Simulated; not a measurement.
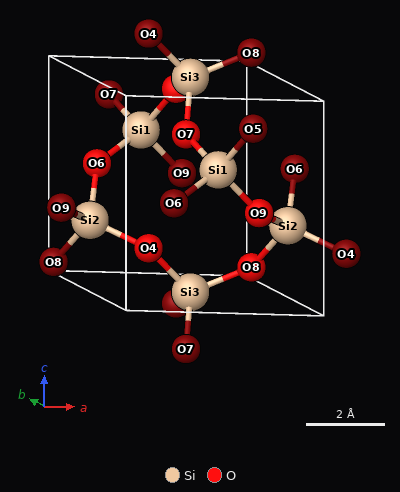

The input geometry of run A (ball-and-stick view of the cell of the calculation, seen slightly off an axis; neighbours outside the cell are drawn fainter; atoms are numbered from 1 in the order of the input).

## Mending a single-point calculation on SiO2

System: SiO2 (P3₂21, 9 atoms in the cell).
Method of run A: DFT, PBE, dispersion d3bj, plane waves, PAW.

The structure derives from an entry of the Crystallography Open Database. Text and figures count atoms from 1; the logs count them from 0 in places.

### The input, run A
```yaml
crystal:
  lattice:
    - [5.1610457637, 0.0, 0.0]
    - [-2.5805228819, 4.4695967414, 0.0]
    - [0.0, 0.0, 5.6931918096]
  atoms:
    - { symbol: Si, position: [0.4661190445, 0.0, 0.6666666667] }
    - { symbol: Si, position: [0.0, 0.4661190445, 0.3333333333] }
    - { symbol: Si, position: [0.5338809555, 0.5338809555, 0.0] }
    - { symbol: O, position: [0.2739841229, 0.4101484779, 0.2202283379] }
    - { symbol: O, position: [0.5898515221, 0.863835645, 0.8868950046] }
    - { symbol: O, position: [0.136164355, 0.7260158771, 0.5535616712] }
    - { symbol: O, position: [0.4101484779, 0.2739841229, 0.7797716621] }
    - { symbol: O, position: [0.863835645, 0.5898515221, 0.1131049954] }
    - { symbol: O, position: [0.7260158771, 0.136164355, 0.4464383288] }
basis:
  ecutwfc: 420
kpoints:
  mp_grid: { grid: [6, 6, 4] }
hamiltonian:
  xc: pbe
  dispersion: d3bj
scf:
  occupations: { method: gaussian, width: 0.05 }
  convergence: { dr2_threshold: 0.0 }
  max_iter: 60
output:
  forces: true
  eigenvalues: true
  stress: true
```

Launched with:
```bash
dft run input.yaml --threads 2 --pin off --max-ram 5120MiB --backend cpu --events-out ev --progress --plain --runs-dir out
```

Hardware: 2 threads of Intel Xeon (Granite Rapids), 32 GiB of memory available, shared host.

### Output (run A)
```
Error: invalid value for `scf.convergence.dr2_threshold`: must be finite and > 0; got 0 eV
```

Question: What should be changed in this input?

Answer: This input holds a deliberate fault: a threshold that can't be met (`scf.convergence.dr2_threshold`). The program refused the input: “invalid value for `scf.convergence.dr2_threshold`: must be finite and > 0; got 0 eV”

A run of the same system that converges differs from this input as follows (lines with − go, lines with + come):
```diff
-  convergence: { dr2_threshold: 0.0 }
-  max_iter: 60
```

### Output, shortened to warnings, some set-up lines, iterations and results (run B)
```
Basis set: ecut = 420 eV, 2581 PW (Γ), exchange–correlation on 72×72×80 points (8 copies of the dense FFT grid, shifted against one another)
Symmetry: 6 space group operations
k-points: 24 of 144 (time reversal used)
Initial density: superposition of atomic densities (neutral atoms: chi_scale 0, normalization atom), corrected by the library's trained network
[...]
SCF iter   1: F=—  HF=-5322.172918 eV  |F-HF|=—  |Δ(HF+E_count)|=         —  Δρ=1.67e-3  dr2=1.94e-3  ethr=1.77e-3  ⟨swp⟩=6.3  Hψ=4199  notcnv=0  defer=24
SCF iter   2: F=—  HF=-5322.175120 eV  |F-HF|=—  |Δ(HF+E_count)|=   2.20e-3  Δρ=6.33e-4  dr2=2.63e-4  ethr=4.04e-6  ⟨swp⟩=2.6  Hψ=1655  notcnv=0  defer=49
SCF iter   3: F=—  HF=-5322.175738 eV  |F-HF|=—  |Δ(HF+E_count)|=   6.18e-4  Δρ=2.62e-4  dr2=6.10e-5  ethr=5.48e-7  ⟨swp⟩=2.0  Hψ=1105  notcnv=0  defer=25
SCF iter   4: F=—  HF=-5322.175849 eV  |F-HF|=—  |Δ(HF+E_count)|=   1.11e-4  Δρ=4.92e-5  dr2=3.57e-6  ethr=1.27e-7  ⟨swp⟩=2.0  Hψ=1166  notcnv=0  defer=25
SCF iter   5: F=—  HF=-5322.175856 eV  |F-HF|=—  |Δ(HF+E_count)|=   7.14e-6  Δρ=1.50e-5  dr2=2.52e-7  ethr=7.43e-9  ⟨swp⟩=2.2  Hψ=1203  notcnv=0  defer=25
SCF iter   6: F=-5322.175857 eV  HF=-5322.175857 eV  |F-HF|=2.77e-8  |Δ(HF+E_count)|=   7.61e-7  Δρ=3.55e-6  dr2=1.28e-8  ethr=2.08e-10  ⟨swp⟩=10.2  Hψ=3624  notcnv=0
SCF 1 converged in 6 iterations: F = -5322.175857 eV  dr2 = 1.28e-8
SCF converged after 6 iterations
Free energy (F): -5322.175857 eV
Harris-Foulkes:  -5322.175857 eV  (|F-HF|=2.77e-8)
Internal energy: -5322.175857 eV  (E = F + TS)
E sigma→0 (E₀):  -5322.175857 eV
Fermi energy:    3.579336 eV
--- Per-component energies (eV) ---
  E_band       = -246.369663
  E_kinetic    = 1178.841932
  E_local      = -3020.369367  (includes V_loc(G=0)·N_el)
  E_nonlocal   = 352.835311
  E_hartree    = 1084.000338
  E_xc         = -605.282571
  E_vxc        = -701.571556  (∫ρ·V_xc dr)
  E_paw        = -2488.520329  (= ΣΔE_a)
  E_vpaw       = -224.121560  (= ΣTr[D̂ρ^β])
  E_aug_tail   = 0.014766  (compensation charges beyond the density's cutoff)
  E_ewald      = -1822.608528
  E_disp       = -1.087410  (pairwise vdW)
  E_smearing   = -0.000000  (= −TS)
  E_closure    = -0.000000  (closes the sum)
  Σ components = -5322.175857   (vs F -5322.175857, Δ=0.00e0)
--- Forces (eV/Å), atoms counted from 1 ---
  atom   1  Si     0.07816002     0.00000000    -0.00000000
  atom   2  Si    -0.03908001     0.06768856    -0.00000000
  atom   3  Si    -0.03908001    -0.06768856    -0.00000000
  atom   4  O     -0.68873550     0.88310311    -0.64059469
  atom   5  O     -0.42042198    -1.03801399    -0.64059469
  atom   6  O      1.10915748     0.15491088    -0.64059469
  atom   7  O      1.10915748    -0.15491088     0.64059469
  atom   8  O     -0.68873550    -0.88310311     0.64059469
  atom   9  O     -0.42042198     1.03801399     0.64059469
  max |Σ_I F_I| component: 3.33e-16 eV/Å
--- Stress (GPa, compression-positive) ---
      -20.149599       0.000000      -0.000000
        0.000000     -20.149599      -0.000000
       -0.000000      -0.000000     -20.534878
  P = ⅓ Tr σ = -20.2780 GPa (-202.780 kbar)
```

### The two runs side by side

```csv
quantity,run A,run B
outcome,refused,converged
free energy per atom (eV),–,−591.3529
gap on the mesh (eV),–,4.55
pressure (GPa),–,−20.28
volume per atom (Å³),–,14.59
largest force (eV/Å),–,1.290
SCF iterations,–,6
irreducible k-points,–,24
plane waves at Γ,–,2581
```

Notes on run B: The cell is under a tension of 20 GPa at this level, so it is not at its volume of zero pressure.
